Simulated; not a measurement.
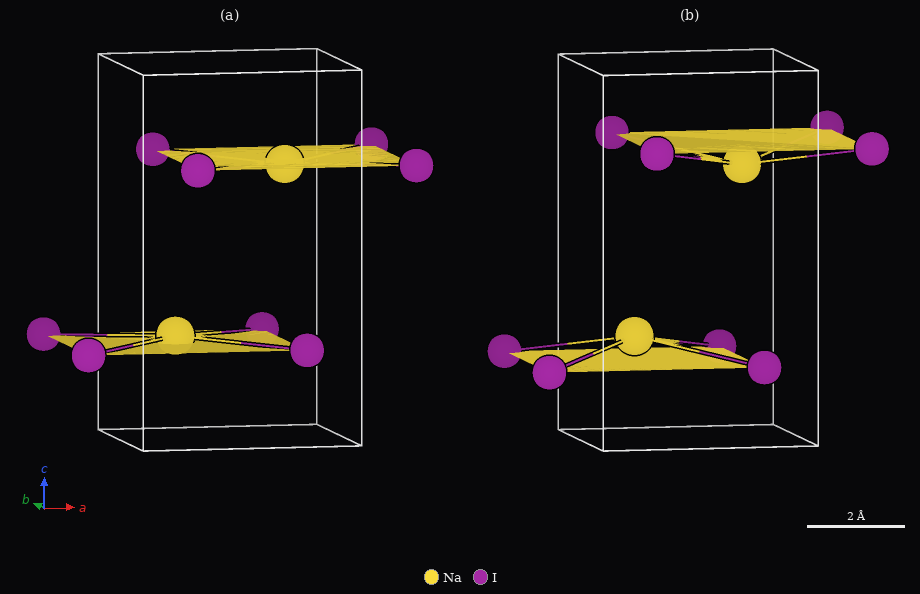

Left: a symmetric starting cell of NaI. Right: the same structure after one change, at the same scale. The picture is a polyhedral view of the cell of the calculation, seen slightly off an axis.

Method: DFT r2SCAN, scalar-relativistic, plane waves, PAW. Settings: plane-wave cutoff 500 eV; k-point mesh 6 × 6 × 4; occupations gaussian; smearing width 0.02 eV; no spin polarisation.

What distinguishes the right structure from the left one?

The cell is strained by −0.1 % along c, −0.2 % along b, −1.6 % along a (volume −1.9 %) and the I atoms are displaced by 0.35 Å relative to the cell. No relaxation follows. The starting cell wasn't computed here and needn't be at equilibrium, so the pressure needn't be due to the change alone.

And its effect?

Among the bonded contacts that change: I–Na 3.149 → 3.154 Å. The space group stays Pmma (No. 51). The pressure is 0.1 GPa (not all of it need come from the change, since the unchanged cell can be under pressure at this level too). The principal stresses (compression positive) are 0.3 GPa along c, 0.2 GPa along a, −0.3 GPa along b. The largest forces, 0.54 eV/Å, act on 2 I atoms of the calculation's cell. The forces mostly point back along the displacements (cosine −0.94).

The r2SCAN single point behind this (4 atoms in its input) needed 17 s of wall time on one thread (processor not recorded). The program was a development build.
